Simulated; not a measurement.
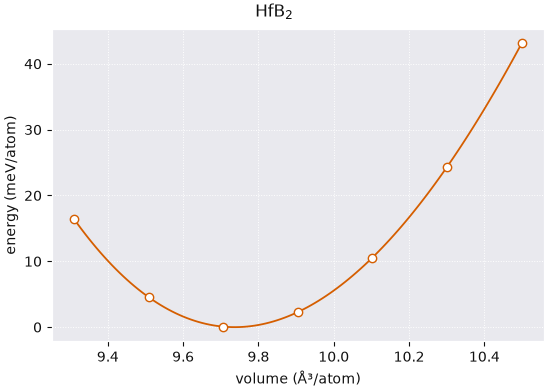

The picture above shows the energy against volume for HfB₂, space group P6/mmm (No. 191).

Structure:
```
Hf B
1.0
     3.14000    0.00000    0.00000
    -1.57000    2.71932    0.00000
     0.00000    0.00000    3.48000
Hf B
1 2
Direct
  0.00000 0.00000 0.00000
  0.66667 0.33333 0.50000
  0.33333 0.66667 0.50000
```

Calculation: plane-wave DFT, no spin polarisation; energies at scaled volumes of the given cell, shape and fractions fixed, counted from the fit's minimum, third-order Birch-Murnaghan fit. Level: PBEsol.

- k mesh: 10×10×8
- occupations: Fermi–Dirac
- smearing width: 0.05 eV
- potentials: built-in PAW
- wave cutoff: 420 eV
- density cutoff: 1680 eV

From this curve and the settings, what does the calculation give for the pressure at the same points?

The pressure falls from 12.79 GPa at volume 9.31 Å³/atom to −17.06 GPa at 10.50 Å³/atom, and changes sign near 9.74 Å³/atom.

```tsv
volume (Å³/atom)	pressure (GPa)
9.31	12.79
9.51	6.51
9.71	0.83
9.90	-4.32
10.10	-8.99
10.30	-13.22
10.50	-17.06
```

Note: the atomic fractions, and in a volume scan the shape, are frozen while scaling, which makes layered, chain and framework solids too stiff.

Run time: the PBEsol equation of state behind this (3 atoms in its input) took 3.9 s of wall time on 2 threads of AMD EPYC 9R45 (Zen 5). The host was shared, so the time is rough. The program was a development build.
